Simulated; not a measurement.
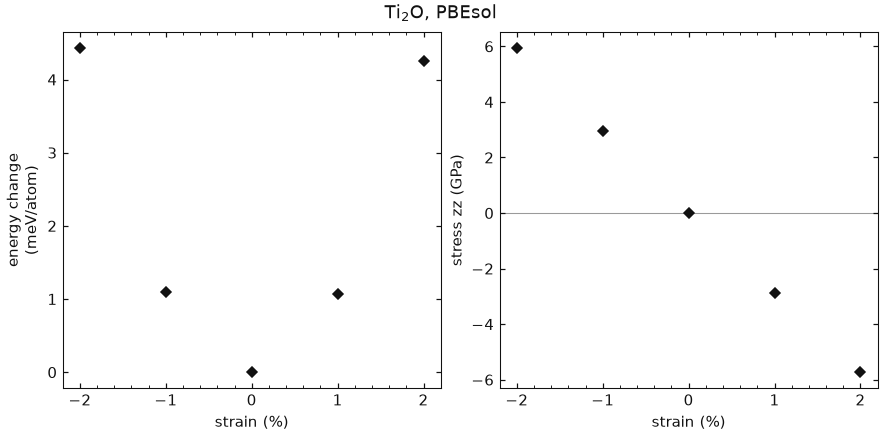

Figure. Energy change and stress zz against strain for Ti₂O, space group P-3m1 (No. 164).

The energy rises on both sides of the starting structure, which is therefore the lowest of these points. The energy change is 4.43 meV/atom at strain −2 % and 4.25 meV/atom at 2 %; the lowest computed point is at strain 0 % (0.00 meV/atom). The stress zz falls from 5.94 GPa at strain −2 % to −5.73 GPa at 2 %, and changes sign near 0 %. The solid is metallic at every point.

Method: energy, stress and cell of a relaxed crystal along a series of strains, atoms and what the cell freedom names relaxed within the symmetry; stress is positive in compression; plane waves with PAW datasets, Γ-centred k mesh; energies extrapolated to zero smearing. Level: PBEsol, no spin polarisation.

```csv
setting,value
wave cutoff,420 eV
k mesh,24×24×12
occupations,Gaussian
smearing width,0.1 eV
strain kind,uniaxial along c
cell freedom,"lengths a and b free, angles held"
```

Cell as given: a = 2.953 Å, b = 2.953 Å, c = 4.724 Å, α = 90.00°, β = 90.00°, γ = 120.00°; 3 atoms.

Caveats: no spin polarisation, a magnetic state may lie lower.

Wall times with 3 atoms in the input: PBEsol single point, 28 s on one thread of Arm Neoverse V2; PBEsol cell relaxation (4 runs), 5.5 to 5.9 min each on one thread of AMD EPYC 7R43 (Zen 3). Each time covers all that its run computed. The hosts were shared, and the program was a development build.
